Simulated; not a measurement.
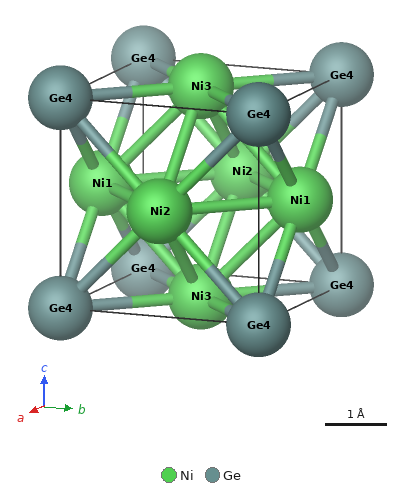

Figure 1. The input geometry of run A (ball-and-stick view of the cell of the calculation, seen slightly off an axis; atoms are numbered from 1 in the order of the input). An atom can appear more than once, as a periodic image.

**Ni$_{3}$Ge: a changed input and its effect**

System: Ni$_{3}$Ge (Pm-3m, 4 atoms in the cell).
Method of run A: DFT PBEsol, scalar-relativistic, plane waves, PAW, no spin polarisation.

The structure derives from a Materials Project entry. Text and figures count atoms from 1; the logs count them from 0 in places.

Input file, run A:
```yaml
crystal:
  lattice:
    - [3.5303341067, 0.0, 0.0]
    - [0.0, 3.5303341067, 0.0]
    - [0.0, 0.0, 3.5303341067]
  atoms:
    - { symbol: Ni, position: [0.5, 0.0, 0.5] }
    - { symbol: Ni, position: [0.0, 0.5, 0.5] }
    - { symbol: Ni, position: [0.5, 0.5, 0.0] }
    - { symbol: Ge, position: [0.0, 0.0, 0.0] }
basis:
  ecutwfc: 420
kpoints:
  mp_grid: { grid: [12, 12, 12] }
hamiltonian:
  xc: pbesol
scf:
  occupations: { method: gaussian, width: 0.1 }
output:
  forces: true
  stress: true
  eigenvalues: true
  populations: true
```

Launched with:
```bash
dft run input.yaml --threads 1 --pin off --max-ram 2560MiB --backend cpu --events-out ev --progress --plain --runs-dir out
```

Hardware: 1 thread of Arm Neoverse V1, 24 GiB of memory available, shared host.

Output, shortened to warnings, some set-up lines, iterations and results (run A):
```
Basis set: ecut = 420 eV, 847 PW (Γ), exchange–correlation on 48×48×48 points (8 copies of the dense FFT grid, shifted against one another)
Symmetry: 48 space group operations
k-points: 84 of 1728
Initial density: superposition of atomic densities (neutral atoms: chi_scale 0, normalization atom), corrected by the library's trained network
[...]
SCF iter   1: F=—  HF=-21669.811079 eV  |F-HF|=—  |Δ(HF+E_count)|=         —  Δρ=2.01e-2  dr2=9.21e-2  ethr=1.77e-3  ⟨swp⟩=5.6  Hψ=11050  notcnv=0  defer=31
SCF iter   2: F=—  HF=-21669.794138 eV  |F-HF|=—  |Δ(HF+E_count)|=   1.69e-2  Δρ=4.83e-3  dr2=5.75e-3  ethr=1.35e-4  ⟨swp⟩=2.4  Hψ=6428  notcnv=0  defer=141
SCF iter   3: F=—  HF=-21669.792967 eV  |F-HF|=—  |Δ(HF+E_count)|=   1.17e-3  Δρ=1.45e-3  dr2=6.86e-4  ethr=8.45e-6  ⟨swp⟩=1.6  Hψ=3700  notcnv=0  defer=141
SCF iter   4: F=—  HF=-21669.792725 eV  |F-HF|=—  |Δ(HF+E_count)|=   2.41e-4  Δρ=3.43e-4  dr2=6.84e-5  ethr=1.01e-6  ⟨swp⟩=2.0  Hψ=4674  notcnv=0  defer=141
SCF iter   5: F=—  HF=-21669.792720 eV  |F-HF|=—  |Δ(HF+E_count)|=   5.31e-6  Δρ=2.64e-4  dr2=4.13e-5  ethr=1.01e-7  ⟨swp⟩=2.2  Hψ=4614  notcnv=0  defer=141
SCF iter   6: F=—  HF=-21669.792707 eV  |F-HF|=—  |Δ(HF+E_count)|=   1.30e-5  Δρ=5.57e-5  dr2=2.07e-6  ethr=6.08e-8  ⟨swp⟩=2.0  Hψ=4412  notcnv=0  defer=141
SCF iter   7: F=-21669.792707 eV  HF=-21669.792707 eV  |F-HF|=1.12e-7  |Δ(HF+E_count)|=   1.96e-7  Δρ=1.39e-5  dr2=9.66e-8  ethr=1.47e-10  ⟨swp⟩=7.6  Hψ=16819  notcnv=0
SCF 1 converged in 7 iterations: F = -21669.792707 eV  dr2 = 9.66e-8
SCF converged after 7 iterations
Free energy (F): -21669.792707 eV
Harris-Foulkes:  -21669.792707 eV  (|F-HF|=1.12e-7)
Internal energy: -21669.782372 eV  (E = F + TS)
E sigma→0 (E₀):  -21669.787540 eV
Entropy (-TS):   -0.010335 eV (-2.584 meV/atom)
Fermi energy:    18.559362 eV
--- Per-component energies (eV) ---
  E_band       = -838.876507
  E_kinetic    = 968.994298
  E_local      = -12169.462419  (includes V_loc(G=0)·N_el)
  E_nonlocal   = 2337.040743
  E_hartree    = 5159.272471
  E_xc         = -331.525347
  E_vxc        = -396.964268  (∫ρ·V_xc dr)
  E_paw        = -6771.318110  (= ΣΔE_a)
  E_vpaw       = -1897.029117  (= ΣTr[D̂ρ^β])
  E_aug_tail   = 0.001522  (compensation charges beyond the density's cutoff)
  E_ewald      = -10864.295333
  E_core_change = 1.509803  (= ΣΔE_core)
  E_smearing   = -0.010335  (= −TS)
  E_closure    = -0.000000  (closes the sum)
  Σ components = -21669.792707   (vs F -21669.792707, Δ=0.00e0)
--- Forces (eV/Å), atoms counted from 1 ---
  atom   1  Ni     0.00000000    -0.00000000     0.00000000
  atom   2  Ni     0.00000000     0.00000000     0.00000000
  atom   3  Ni     0.00000000     0.00000000     0.00000000
  atom   4  Ge    -0.00000000    -0.00000000    -0.00000000
  max |Σ_I F_I| component: 1.92e-28 eV/Å
--- Stress (GPa, compression-positive) ---
       -0.990863      -0.000000      -0.000000
        0.000000      -0.990863       0.000000
       -0.000000       0.000000      -0.990863
  P = ⅓ Tr σ = -0.9909 GPa (-9.909 kbar)
--- Löwdin populations: 4 sites ---
  site symbol       q [e]
     0     Ni     17.6249
     1     Ni     17.6249
     2     Ni     17.6249
     3     Ge     14.5080
  spilling = 0.009079 (of n_electrons = 68.000000)
```

The input of run B differs as follows (lines with − go, lines with + come):
```diff
-    - { symbol: Ni, position: [0.5, 0.0, 0.5] }
-    - { symbol: Ni, position: [0.0, 0.5, 0.5] }
-    - { symbol: Ni, position: [0.5, 0.5, 0.0] }
+    - { symbol: Ni, position: [0.5, 0.0, 0.5], spin: 2.0 }
+    - { symbol: Ni, position: [0.0, 0.5, 0.5], spin: 2.0 }
+    - { symbol: Ni, position: [0.5, 0.5, 0.0], spin: 2.0 }
-  mp_grid: { grid: [12, 12, 12] }
+  mp_grid: { grid: [6, 6, 6] }
+magnetization:
+  spin_polarized: true
```

How does run B compare with run A?

With the same functional and potentials, run B lies 0.16 meV per atom higher (other lines of the input change too). With spin allowed, the absolute moment of the cell comes to 0.00 μB. The SCF takes 12 iterations against 7. The irreducible k-points go from 84 to 20. The two runs start from different initial densities, which also moves the count.

Output, shortened to warnings, some set-up lines, iterations and results (run B):
```
WARN: the starting moments were not kept: the SCF closed with an absolute magnetisation of 9.7e-6 μB, where they sum to 6 μB in size (3 sites). That is at most 0.1 of that sum. Measured as dr2_m measures the in/out step, that magnetisation stands 5.7e-11 eV from none, at or under the dr2_threshold of 1.0e-7 eV: it is no larger than a step whose dr2_m would equal this threshold. The system may …
Basis set: ecut = 420 eV, 847 PW (Γ), exchange–correlation on 48×48×48 points (8 copies of the dense FFT grid, shifted against one another)
Symmetry: 48 space group operations
k-points: 20 of 216
Initial density: superposition of atomic densities (chi_scale 0.1, normalization cell)
[...]
SCF iter   1: F=—  HF=-21667.113921 eV  |F-HF|=—  |Δ(HF+E_count)|=         —  Δρ=2.23e-1 (↑2.23e-1 ↓1.54e-1)  dr2=1.81e0  dr2_m=1.41e1  M=1.110 μB ∫|m|=1.396 μB  β_m=0.30  …
SCF iter   2: F=—  HF=-21666.871719 eV  |F-HF|=—  |Δ(HF+E_count)|=   2.42e-1  Δρ=1.75e-1 (↑1.49e-1 ↓1.75e-1)  dr2=6.36e-1  dr2_m=1.05e1  M=0.504 μB ∫|m|=0.744 μB  β_m=0.65  …
SCF iter   3: F=—  HF=-21670.339953 eV  |F-HF|=—  |Δ(HF+E_count)|=    3.47e0  Δρ=7.96e-2 (↑7.96e-2 ↓2.17e-2)  dr2=9.01e-1  dr2_m=8.94e-1  M=0.119 μB ∫|m|=0.245 μB  β_m=0.71  …
SCF iter   4: F=—  HF=-21669.967386 eV  |F-HF|=—  |Δ(HF+E_count)|=   3.73e-1  Δρ=3.87e-2 (↑3.87e-2 ↓9.38e-3)  dr2=7.77e-1  dr2_m=1.13e-1  M=-0.035 μB ∫|m|=0.042 μB  β_m=0.69  …
SCF iter   5: F=—  HF=-21669.829615 eV  |F-HF|=—  |Δ(HF+E_count)|=   1.38e-1  Δρ=1.23e-2 (↑7.14e-3 ↓1.23e-2)  dr2=1.60e-1  dr2_m=3.01e-3  M=0.019 μB ∫|m|=0.042 μB  β_m=0.67  …
SCF iter   6: F=—  HF=-21669.793777 eV  |F-HF|=—  |Δ(HF+E_count)|=   3.58e-2  Δρ=5.86e-3 (↑5.86e-3 ↓3.29e-3)  dr2=7.11e-3  dr2_m=7.29e-3  M=0.020 μB ∫|m|=0.038 μB  β_m=0.71  …
SCF iter   7: F=—  HF=-21669.790051 eV  |F-HF|=—  |Δ(HF+E_count)|=   3.73e-3  Δρ=3.91e-3 (↑2.09e-3 ↓3.91e-3)  dr2=8.72e-3  dr2_m=4.42e-4  M=-0.000 μB ∫|m|=0.002 μB  β_m=0.86  …
SCF iter   8: F=—  HF=-21669.792068 eV  |F-HF|=—  |Δ(HF+E_count)|=   2.02e-3  Δρ=1.13e-3 (↑8.65e-4 ↓1.13e-3)  dr2=6.77e-5  dr2_m=3.93e-4  M=-0.004 μB ∫|m|=0.007 μB  β_m=0.93  …
SCF iter   9: F=—  HF=-21669.792067 eV  |F-HF|=—  |Δ(HF+E_count)|=   1.05e-6  Δρ=3.15e-4 (↑2.77e-4 ↓3.15e-4)  dr2=6.25e-6  dr2_m=3.45e-5  M=-0.001 μB ∫|m|=0.002 μB  β_m=0.96  …
SCF iter  10: F=—  HF=-21669.792061 eV  |F-HF|=—  |Δ(HF+E_count)|=   5.61e-6  Δρ=2.82e-5 (↑2.15e-5 ↓2.82e-5)  dr2=3.75e-7  dr2_m=1.83e-7  M=-0.000 μB ∫|m|=0.000 μB  β_m=0.98  …
SCF iter  11: F=—  HF=-21669.792061 eV  |F-HF|=—  |Δ(HF+E_count)|=   9.70e-8  Δρ=2.60e-6 (↑2.30e-6 ↓2.60e-6)  dr2=1.14e-8  dr2_m=1.11e-10  M=0.000 μB ∫|m|=0.000 μB  β_m=0.99  …
SCF iter  12: F=-21669.792061 eV  HF=-21669.792061 eV  |F-HF|=7.45e-9  |Δ(HF+E_count)|=   1.55e-9  Δρ=2.77e-6 (↑2.28e-6 ↓2.77e-6)  dr2=7.69e-9  dr2_m=2.72e-11  M=0.000 μB …
SCF 1 converged in 12 iterations: F = -21669.792061 eV  dr2 = 7.69e-9
WARN: the starting moments were not kept: the SCF closed with an absolute magnetisation of 9.7e-6 μB, where they sum to 6 μB in size (3 sites). That is at most 0.1 of that sum. Measured as dr2_m measures the in/out step, that magnetisation stands 5.7e-11 eV from none, at or under the dr2_threshold …
SCF converged after 12 iterations
Magnetization: 0.0000 μB (34.0000 up, 34.0000 down)
Absolute magnetization: 0.0000 μB (∫|ρ↑−ρ↓|, with the PAW one-centre terms)
Spin contamination: 0.0000 ħ² per cell (⟨S²⟩ above its minimum at these occupations)
Per-site moments (μB) at R_I (Å): [(2.1107610457407276e-6, 1.0297333145144605), (2.110761046178149e-6, 1.0297333145144605), (2.1107610464199866e-6, 1.0297333145144605), (-4.2585434762111397e-7, 1.0297333145144605)]
Free energy (F): -21669.792061 eV
Harris-Foulkes:  -21669.792061 eV  (|F-HF|=7.45e-9)
Internal energy: -21669.783309 eV  (E = F + TS)
E sigma→0 (E₀):  -21669.787685 eV
Entropy (-TS):   -0.008752 eV (-2.188 meV/atom)
Fermi energy:    18.570939 eV
--- Per-component energies (eV) ---
  E_band       = -838.793860
  E_kinetic    = 969.020995
  E_local      = -12169.592199  (includes V_loc(G=0)·N_el)
  E_nonlocal   = 2337.063034
  E_hartree    = 5159.369157
  E_xc         = -331.530134
  E_vxc        = -396.969306  (∫ρ·V_xc dr)
[...]
```

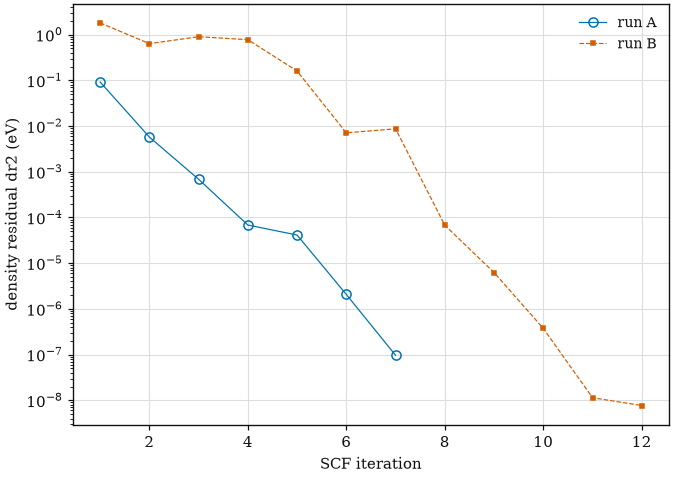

Figure 2. Convergence of the two runs: density residual dr2 against the SCF iteration. Run A takes 7 iterations in all, and run B takes 12.

The two runs side by side:

| quantity | run A | run B |
| --- | --- | --- |
| outcome | converged | converged |
| free energy per atom (eV) | −5417.4482 | −5417.4480 |
| energy per atom, smearing taken to zero (eV) | −5417.4469 | −5417.4469 |
| gap on the mesh (eV) | 0.00 | 0.00 |
| pressure (GPa) | −0.99 | −0.94 |
| largest force (eV/Å) | 0.000 | 0.000 |
| SCF iterations | 7 | 12 |
| irreducible k-points | 84 | 20 |
| plane waves at Γ | 847 | 847 |
| net moment of the cell (μB) | – | 0.00 |
| absolute moment of the cell (μB) | – | 0.00 |
| wall time (shared host) | 10 s | 9.6 s |

For run A: The run has no spin polarisation, so a magnetic state may lie lower. For run B: Warnings: starting moments were lost or changed.
